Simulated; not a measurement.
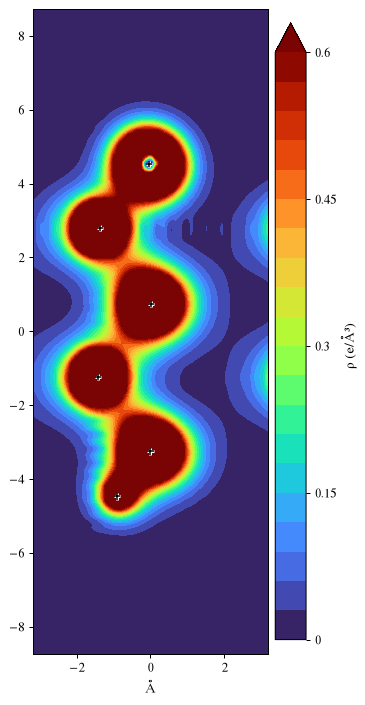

The valence electron density on a plane through atoms (crosses mark nuclei in the plane).

Computed with DFT PBE+D3(BJ), scalar-relativistic, plane waves, PAW.

Candidates:
A. MoSe2, a = 3.18 Å, b = 3.18 Å, c = 12.92 Å, α = 90.00°, β = 90.00°, γ = 120.00°. Space group P6₃/mmc; a structure from a database of computed crystals, not necessarily the ambient phase; changed on purpose from its base cell (strain -0.030 along x and y, +0.015 along z, atoms carried along); computed pressure about 6 GPa in this cell; computed without spin polarisation.
B. Ga4As4H3Cl (slab), a = 8.03 Å, b = 5.68 Å, c = 25.06 Å, α = 90.00°, β = 90.00°, γ = 90.00°. Relaxed with some atoms or directions held in place (force components of up to 0.5 eV/Å remain).
C. P (slab), a = 3.16 Å, b = 4.26 Å, c = 30.34 Å, α = 90.00°, β = 90.00°, γ = 90.00°. Changed on purpose from its base cell (biaxial strain -0.040, atoms relaxed).

**Which candidate gave the map?**

Candidate B: Ga4As4H3Cl on the (100) plane of the calculation cell, a cut from vacuum to vacuum, which holds As, Ga, H and Cl. As–H (1.52 Å): ρ is about 1.4 e/Å³ halfway. Ga–Cl (2.19 Å): the density is about 0.68 e/Å³ at the midpoint.

Wall time of the runs: PBE+D3(BJ) single point (6 atoms), 8.6 s on 2 threads; PBE+D3(BJ) relaxation (2 runs, 4 to 24 atoms), 48 to 72 s each on 1 to 4 threads. They ran on Intel Xeon 6975P-C (Granite Rapids) or Intel Xeon at 2.7 GHz. Each time covers all that its run computed. The hosts were shared, so the times are rough. The program was a development build.
